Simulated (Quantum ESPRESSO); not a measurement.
# HgPt (P4/mmm) in Quantum ESPRESSO: convergence with k mesh

Aim: find how far k mesh must go before the results for HgPt settle, at PBE. This setting moves, with any that are tied to it; all else stays.

All numbers are computed with Quantum ESPRESSO 7.5; they aren't measurements. Logs are shortened: lines on timing, memory, paths and dates and some standing lists are left out, and cuts for length are marked.

**1. Starting point**

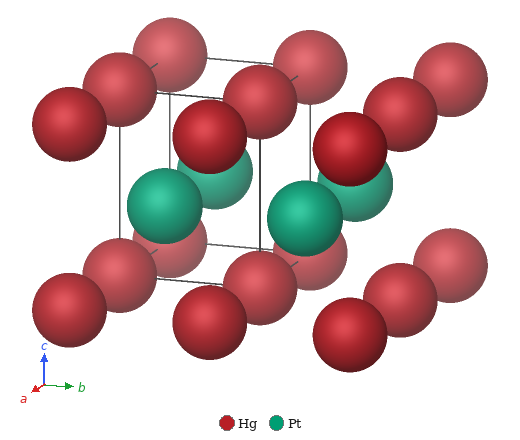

The structure, seen slightly off an axis (mercury red, platinum teal).

**2. With k mesh 1 × 1 × 1**

Input file pw.in:

```
&CONTROL
  calculation = 'scf'
  prefix = 'pwscf'
  outdir = './tmp'
  pseudo_dir = './pseudo'
  tprnfor = .true.
  tstress = .true.
  disk_io = 'nowf'
/
&SYSTEM
  ibrav = 0
  nat = 2
  ntyp = 2
  ecutwfc = 36
  ecutrho = 216
  nbnd = 18
  occupations = 'smearing'
  smearing = 'fd'
  degauss = 0.00367493
/
&ELECTRONS
  conv_thr = 4d-10
  electron_maxstep = 120
  mixing_beta = 0.5
/
ATOMIC_SPECIES
Hg   200.5920 Hg.GGA_PBE-JTH.UPF
Pt   195.0840 Pt.GGA_PBE-JTH.UPF
CELL_PARAMETERS angstrom
   2.9710000000    0.0000000000    0.0000000000
   0.0000000000    2.9710000000    0.0000000000
   0.0000000000    0.0000000000    3.8250000000
ATOMIC_POSITIONS crystal
Hg     0.0000000000    0.0000000000    0.0000000000
Pt     0.5000000000    0.5000000000    0.5000000000
K_POINTS automatic
1 1 1 0 0 0
```

Potentials or basis: JTH 2.0 PBE.

Launch:

```bash
> OMP_NUM_THREADS=1 pw.x -in pw.in > pw.out
```

It took 7 s on 1 thread of AMD EPYC 9B45 (Zen 5), shared host; peak memory 0.08 GiB.

Results:

```
Free energy : -21121.9550 eV
Pressure    : 28.4 GPa
```

**3. With k mesh 3 × 3 × 2**

pw.in, as its differences from that of step 2:

```diff
@@ -36,2 +36,2 @@
 K_POINTS automatic
-1 1 1 0 0 0
+3 3 2 0 0 0
```

Potentials or basis: JTH 2.0 PBE.

Launch:

```bash
> OMP_NUM_THREADS=1 pw.x -in pw.in > pw.out
```

Wall time 5.3 s (1 thread of AMD EPYC 9B45 (Zen 5), shared host); peak memory 0.08 GiB.

Results:

* Free energy: -21119.8025 eV
* Pressure: 10.4 GPa
* Band gap on the k mesh: none (metal or under the smearing width)

**4. With k mesh 4 × 4 × 3**

pw.in, as its differences from that of step 3:

```diff
@@ -36,2 +36,2 @@
 K_POINTS automatic
-3 3 2 0 0 0
+4 4 3 0 0 0
```

Launch:

```bash
> OMP_NUM_THREADS=1 pw.x -in pw.in > pw.out
```

It took 5.4 s on 1 thread of AMD EPYC 9B45 (Zen 5), shared host; peak memory 0.08 GiB.

Results:

| Item | Value |
| --- | --- |
| Free energy | -21119.5339 eV |
| Pressure | 12.5 GPa |
| Band gap on the k mesh | none (metal or under the smearing width) |

**5. With k mesh 5 × 5 × 4**

pw.in, as its differences from that of step 4:

```diff
@@ -36,2 +36,2 @@
 K_POINTS automatic
-4 4 3 0 0 0
+5 5 4 0 0 0
```

Launch:

```bash
> OMP_NUM_THREADS=1 pw.x -in pw.in > pw.out
```

Wall time 7 s (1 thread of AMD EPYC 9B45 (Zen 5), shared host); peak memory 0.08 GiB.

What came out:

```yaml
Free_energy: -21119.6160 eV
Pressure: 12.4 GPa
Band_gap_on_the_k_mesh: none (metal or under the smearing width)
```

**6. With k mesh 7 × 7 × 5**

pw.in, as its differences from that of step 5:

```diff
@@ -36,2 +36,2 @@
 K_POINTS automatic
-5 5 4 0 0 0
+7 7 5 0 0 0
```

Potentials or basis: JTH 2.0 PBE.

Launch:

```bash
> OMP_NUM_THREADS=1 pw.x -in pw.in > pw.out
```

It took 8.3 s on 1 thread of AMD EPYC 9B45 (Zen 5), shared host; peak memory 0.08 GiB.

It converged, with:

* Free energy: -21119.6078 eV
* Pressure: 12.4 GPa
* Band gap on the k mesh: none (metal or under the smearing width)

**7. With k mesh 8 × 8 × 6**

pw.in, as its differences from that of step 6:

```diff
@@ -36,2 +36,2 @@
 K_POINTS automatic
-7 7 5 0 0 0
+8 8 6 0 0 0
```

Launch:

```bash
> OMP_NUM_THREADS=1 pw.x -in pw.in > pw.out
```

It took 12 s on 1 thread of AMD EPYC 9B45 (Zen 5), shared host; peak memory 0.09 GiB.

The run converged. Its results:

- Free energy: -21119.6143 eV
- Pressure: 12.5 GPa
- Band gap on the k mesh: none (metal or under the smearing width)

**8. With k mesh 9 × 9 × 7**

pw.in, as its differences from that of step 7:

```diff
@@ -36,2 +36,2 @@
 K_POINTS automatic
-8 8 6 0 0 0
+9 9 7 0 0 0
```

Launch:

```bash
> OMP_NUM_THREADS=1 pw.x -in pw.in > pw.out
```

Run time: 12 s. Hardware: 1 thread of AMD EPYC 9B45 (Zen 5), shared host; peak memory 0.09 GiB.

Results (log left out):

```
Free energy            : -21119.6096 eV
Pressure               : 12.5 GPa
Band gap on the k mesh : none (metal or under the smearing width)
```

**9. With k mesh 11 × 11 × 8**

pw.in, as its differences from that of step 8:

```diff
@@ -36,2 +36,2 @@
 K_POINTS automatic
-9 9 7 0 0 0
+11 11 8 0 0 0
```

Potentials or basis: JTH 2.0 PBE.

Launch:

```bash
> OMP_NUM_THREADS=1 pw.x -in pw.in > pw.out
```

Wall time 18 s (1 thread of AMD EPYC 9B45 (Zen 5), shared host); peak memory 0.1 GiB.

Results (log left out):

```
Free energy            : -21119.6041 eV
Pressure               : 12.6 GPa
Band gap on the k mesh : none (metal or under the smearing width)
```

**10. With k mesh 13 × 13 × 10**

pw.in, as its differences from that of step 9:

```diff
@@ -36,2 +36,2 @@
 K_POINTS automatic
-11 11 8 0 0 0
+13 13 10 0 0 0
```

Potentials or basis: JTH 2.0 PBE.

Launch:

```bash
> OMP_NUM_THREADS=1 pw.x -in pw.in > pw.out
```

pw.out:

```text
This program is part of the open-source Quantum ESPRESSO suite
     for quantum simulation of materials; please cite
         "P. Giannozzi et al., J. Phys.:Condens. Matter 21 395502 (2009);
         "P. Giannozzi et al., J. Phys.:Condens. Matter 29 465901 (2017);
         "P. Giannozzi et al., J. Chem. Phys. 152 154105 (2020);
     in publications or presentations arising from this work. More details at

     file Hg.GGA_PBE-JTH.UPF: wavefunction(s)  6S 0S 6P 0P 5D 0D renormalized
     file Pt.GGA_PBE-JTH.UPF: wavefunction(s)  6S 0S 6P 0P 5D 0D renormalized
     Message from routine setup:
     using ibrav=0 with symmetry is DISCOURAGED, use correct ibrav instead

     G-vector sticks info
     --------------------
     sticks:   dense  smooth     PW     G-vecs:    dense   smooth      PW
     Sum         545     357    121                12225     6687    1215

     Using Slab Decomposition

     bravais-lattice index     =            0
     lattice parameter (alat)  =       5.6144  a.u.
     unit-cell volume          =     227.8418 (a.u.)^3
     number of atoms/cell      =            2
     number of atomic types    =            2
     number of electrons       =        22.00
     number of Kohn-Sham states=           18
     kinetic-energy cutoff     =      36.0000  Ry
     charge density cutoff     =     216.0000  Ry
     scf convergence threshold =      4.0E-10
     mixing beta               =       0.5000
     number of iterations used =            8  plain     mixing
     Exchange-correlation= SLA PW PBX PBC
                           (   1   4   3   4   0   0   0)

     celldm(1)=   5.614376  celldm(2)=   0.000000  celldm(3)=   0.000000
     celldm(4)=   0.000000  celldm(5)=   0.000000  celldm(6)=   0.000000

     crystal axes: (cart. coord. in units of alat)
               a(1) = (   1.000000   0.000000   0.000000 )
               a(2) = (   0.000000   1.000000   0.000000 )
               a(3) = (   0.000000   0.000000   1.287445 )

     reciprocal axes: (cart. coord. in units 2 pi/alat)
               b(1) = (  1.000000  0.000000  0.000000 )
               b(2) = (  0.000000  1.000000  0.000000 )
               b(3) = (  0.000000  0.000000  0.776732 )

     PseudoPot. # 1 for Hg read from file:
     Hg.GGA_PBE-JTH.UPF
     Pseudo is Projector augmented-wave + core cor, Zval = 12.0
     Generated using ATOMPAW code
     Shape of augmentation charge: SINC**2
     Using radial grid of 1128 points,  6 beta functions with:
                l(1) =   0
                l(2) =   0
                l(3) =   1
                l(4) =   1
                l(5) =   2
                l(6) =   2
     Q(r) pseudized with 0 coefficients

     PseudoPot. # 2 for Pt read from file:
     Pt.GGA_PBE-JTH.UPF
     Pseudo is Projector augmented-wave + core cor, Zval = 10.0
     Generated using ATOMPAW code
     Shape of augmentation charge: SINC**2
     Using radial grid of 1126 points,  6 beta functions with:
                l(1) =   0
                l(2) =   0
                l(3) =   1
                l(4) =   1
                l(5) =   2
                l(6) =   2
     Q(r) pseudized with 0 coefficients

     atomic species   valence    mass     pseudopotential
     Hg               12.00   200.59200     Hg( 1.00)
     Pt               10.00   195.08400     Pt( 1.00)

     16 Sym. Ops., with inversion, found

   Cartesian axes

     site n.     atom                  positions (alat units)
         1        Hg     tau(   1) = (   0.0000000   0.0000000   0.0000000  )
         2        Pt     tau(   2) = (   0.5000000   0.5000000   0.6437227  )

     number of k points=   168  Fermi-Dirac smearing, width (Ry)=  0.0037

     Number of k-points >= 100: set verbosity='high' to print them.

     Dense  grid:    12225 G-vectors     FFT dimensions: (  27,  27,  36)

     Smooth grid:     6687 G-vectors     FFT dimensions: (  24,  24,  27)

     Initial potential from superposition of free atoms

     starting charge      21.9997, renormalised to      22.0000
     Starting wfcs are   36 randomized atomic wfcs

     Self-consistent Calculation

     iteration #  1     ecut=    36.00 Ry     beta= 0.50
     Davidson diagonalization with overlap
     ethr =  1.00E-02,  avg # of iterations =  5.2

     Threshold (ethr) on eigenvalues was too large:
     Diagonalizing with lowered threshold

     Davidson diagonalization with overlap
     ethr =  3.06E-04,  avg # of iterations =  5.2

     total energy              =   -1552.23956935 Ry
     estimated scf accuracy    <       0.06791376 Ry

     iteration #  2     ecut=    36.00 Ry     beta= 0.50
     Davidson diagonalization with overlap
     ethr =  3.09E-04,  avg # of iterations =  2.2

     total energy              =   -1552.25371105 Ry
     estimated scf accuracy    <       0.01995835 Ry

     iteration #  3     ecut=    36.00 Ry     beta= 0.50
     Davidson diagonalization with overlap
     ethr =  9.07E-05,  avg # of iterations =  3.7

     total energy              =   -1552.26086789 Ry
     estimated scf accuracy    <       0.00280833 Ry

     iteration #  4     ecut=    36.00 Ry     beta= 0.50
     Davidson diagonalization with overlap
     c_bands:  1 eigenvalues not converged
     c_bands:  1 eigenvalues not converged
     ethr =  1.28E-05,  avg # of iterations =  6.4

     total energy              =   -1552.26220090 Ry
     estimated scf accuracy    <       0.00032747 Ry

     iteration #  5     ecut=    36.00 Ry     beta= 0.50
     Davidson diagonalization with overlap
     c_bands:  1 eigenvalues not converged
     c_bands:  1 eigenvalues not converged
     c_bands:  1 eigenvalues not converged
     ethr =  1.49E-06,  avg # of iterations =  5.6

     total energy              =   -1552.26232849 Ry
     estimated scf accuracy    <       0.00017136 Ry

     iteration #  6     ecut=    36.00 Ry     beta= 0.50
     Davidson diagonalization with overlap
     c_bands:  1 eigenvalues not converged
     ethr =  7.79E-07,  avg # of iterations =  3.2

     total energy              =   -1552.26239700 Ry
     estimated scf accuracy    <       0.00000355 Ry

     iteration #  7     ecut=    36.00 Ry     beta= 0.50
     Davidson diagonalization with overlap
     ethr =  1.61E-08,  avg # of iterations =  5.8

     total energy              =   -1552.26240189 Ry
     estimated scf accuracy    <       0.00000308 Ry

     iteration #  8     ecut=    36.00 Ry     beta= 0.50
     Davidson diagonalization with overlap
     ethr =  1.40E-08,  avg # of iterations =  2.4

     total energy              =   -1552.26240238 Ry
     estimated scf accuracy    <       0.00000021 Ry

     iteration #  9     ecut=    36.00 Ry     beta= 0.50
     Davidson diagonalization with overlap
     ethr =  9.40E-10,  avg # of iterations =  5.4

     total energy              =   -1552.26240269 Ry
     estimated scf accuracy    <       0.00000002 Ry

     iteration # 10     ecut=    36.00 Ry     beta= 0.50
     Davidson diagonalization with overlap
     ethr =  9.85E-11,  avg # of iterations =  3.1

     total energy              =   -1552.26240269 Ry
     estimated scf accuracy    <          8.1E-09 Ry

     iteration # 11     ecut=    36.00 Ry     beta= 0.50
     Davidson diagonalization with overlap
     ethr =  3.67E-11,  avg # of iterations =  2.2

     total energy              =   -1552.26240269 Ry
     estimated scf accuracy    <          2.4E-09 Ry

     iteration # 12     ecut=    36.00 Ry     beta= 0.50
     Davidson diagonalization with overlap
     ethr =  1.08E-11,  avg # of iterations =  4.2

     End of self-consistent calculation

     Number of k-points >= 100: set verbosity='high' to print the bands.

     the Fermi energy is    16.8630 ev

!    total energy              =   -1552.26240269 Ry
     total all-electron energy =     -1552.262403 Ry
     estimated scf accuracy    <          4.1E-12 Ry
     smearing contrib. (-TS)   =      -0.00027814 Ry
     internal energy E=F+TS    =   -1552.26212455 Ry

     The total energy is F=E-TS. E is the sum of the following terms:
     one-electron contribution =      25.74779651 Ry
     hartree contribution      =      14.69805235 Ry
     xc contribution           =     -22.33865192 Ry
     ewald contribution        =    -144.80017013 Ry
     one-center paw contrib.   =   -1425.56915137 Ry

     convergence has been achieved in  12 iterations

     Forces acting on atoms (cartesian axes, Ry/au):

     atom    1 type  1   force =     0.00000000    0.00000000    0.00000000
     atom    2 type  2   force =     0.00000000    0.00000000    0.00000000

     Total force =     0.000000     Total SCF correction =     0.000000

     Computing stress (Cartesian axis) and pressure

          total   stress  (Ry/bohr**3)                   (kbar)     P=      125.23
   0.00082521   0.00000000   0.00000000          121.39        0.00        0.00
   0.00000000   0.00082521   0.00000000            0.00      121.39        0.00
   0.00000000   0.00000000   0.00090357            0.00        0.00      132.92

=------------------------------------------------------------------------------=
   JOB DONE.
=------------------------------------------------------------------------------=
```

Wall time 25 s (1 thread of AMD EPYC 9B45 (Zen 5), shared host); peak memory 0.11 GiB.

What came out:

| Item | Value |
| --- | --- |
| Free energy | -21119.6059 eV |
| Pressure | 12.5 GPa |
| Band gap on the k mesh | none (metal or under the smearing width) |

**11. Result**

```tsv
k mesh	energy less the tightest run, at zero smearing (meV/atom)	pressure (GPa)	SCF cycles	CPU time (s)	peak memory (GiB)
1 × 1 × 1	-1156.24	28.37	21	7	0.08
3 × 3 × 2	-97.08	10.38	12	5.3	0.08
4 × 4 × 3	38.81	12.55	10	5.4	0.08
5 × 5 × 4	-3.24	12.42	12	7	0.08
7 × 7 × 5	-1.10	12.41	12	8.3	0.08
8 × 8 × 6	-4.22	12.46	12	12	0.09
9 × 9 × 7	-1.59	12.52	12	12	0.09
11 × 11 × 8	1.12	12.56	12	18	0.1
13 × 13 × 10	0.00	12.52	12	25	0.11
```

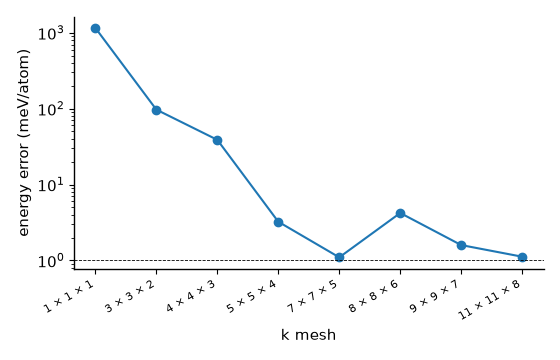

Size of the energy error against the tightest run, which is left out; errors under 0.01 meV/atom are drawn at 0.01, and the dashed line marks 1 meV/atom.

Against the tightest run, the pressure stays within 0.1 GPa from 8 × 8 × 6 on. Not settled before the last step: the energy (to 1 meV/atom). Meshes of other sizes hit other points, so gaps and Fermi surfaces needn't settle smoothly. The tightest run that finished is the yardstick and may itself not be fully converged.

Caveats: the cutoff is low for these files, which shifts pressure and relaxed volume.
